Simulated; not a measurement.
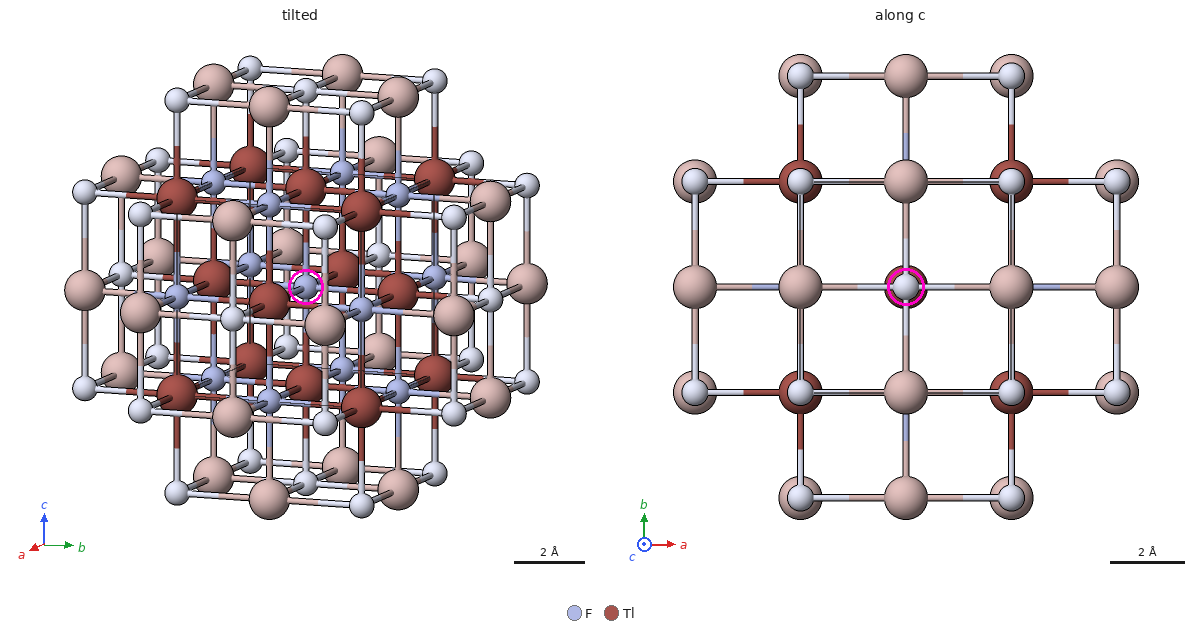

Drawn in the ball-and-stick manner and seen slightly off an axis and along the c axis. The box is the drawn cell (a repeat of the simulation cell); atoms on or close to its faces, edges and corners are drawn wherever they repeat. Neighbours across the faces are drawn wherever a bond reaches them, in fainter colours.

Unit-cell dimensions: a = 5.707 Å, b = 5.707 Å, c = 5.731 Å, α = 90.00°, β = 90.00°, γ = 90.00°.

Bond cut-offs: F–Tl up to 3.28 Å (cut-off distances).

Q: What is the formula unit?

A: TlF. The cell holds 4 Tl, 4 F, counting shared atoms by their share.

Q: One atom is circled. What is it, and what surrounds it?

A: It is a fluorine atom, bonded to six Tl in an octahedral arrangement at about 2.9 Å.

Q: To which atoms is each Tl bonded?

A: Each Tl has six F in an octahedral arrangement at about 2.9 Å.

Q: Does the bonding give isolated units, chains, sheets or a framework?

A: The bonds build a three-dimensional framework.

Q: If the small displacements are ignored, what structure is it?

A: Strictly the space group is I4/mmm (No. 139, within 0.01 Å). It is a distorted form of a face-centred cubic structure, space group Fm-3m (No. 225) within 0.25 Å: rock salt (NaCl type).

It goes back to a structure based on an entry of the Crystallography Open Database. The cell was then strained or its atoms displaced on purpose. It was relaxed at fixed volume with the program, DFT PBE, spin-orbit coupling, plane waves, PAW.

Time and hardware: the PBE fixed-volume relaxation with spin-orbit coupling behind this (2 atoms in its input) needed 6.1 s of wall time on 4 threads of Arm Neoverse V2, with a peak memory of 0.53 GiB. Launch command: `dft run input.yaml --threads 4 --pin off --max-ram 7168MiB --backend cpu --events-out ev --progress --plain --runs-dir out`. The host was shared, so the time is rough. The program was a development build.
